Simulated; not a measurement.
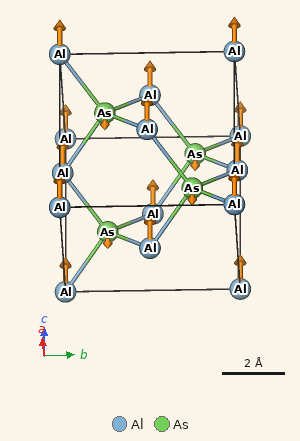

The lowest optical mode of solid AlAs relaxed at −1 GPa, space group F-43m (No. 216), at the zone centre. The orange arrows give the relative displacements of the atoms. A ball-and-stick model of the conventional cell (4 times the calculation's cell), seen from a free direction. Lengths and directions refer to the drawn axes.

Level of theory: DFT PBEsol, scalar-relativistic, plane waves, PAW. Set-up: plane-wave cutoff 420 eV; k-point mesh 8 × 8 × 8; occupations fixed; target pressure -1 GPa; no spin polarisation.

Frequencies are those without the non-analytic (LO–TO) term.

Question: Is this crystal at a minimum with respect to the drawn distortion?

Answer: Yes: this softest mode has a real frequency, and so have all others here. That speaks for this wave vector alone: the rest of the zone isn't judged here. This is the T₂ mode (triply degenerate; one member of the set is drawn) at 347 cm⁻¹, the only optical level, infrared- and Raman-active by symmetry. The Al sublattice moves against the As sublattice, along c; the kinetic energy is shared as Al 74 %, As 26 %. Its infrared intensity is 16 (D/Å)²/amu for the set. The value is the transverse one; the longitudinal partner lies at 383 cm⁻¹.

Timing: the PBEsol phonon run behind this needed 63 s of wall time on one thread of Arm Neoverse V1, with a peak memory of 0.54 GiB. The command was `dft run input.yaml --threads 1 --pin off --max-ram 3072MiB --backend cpu --events-out ev --progress --plain --runs-dir out`. The host was shared, so the time is rough. The program was a development build.
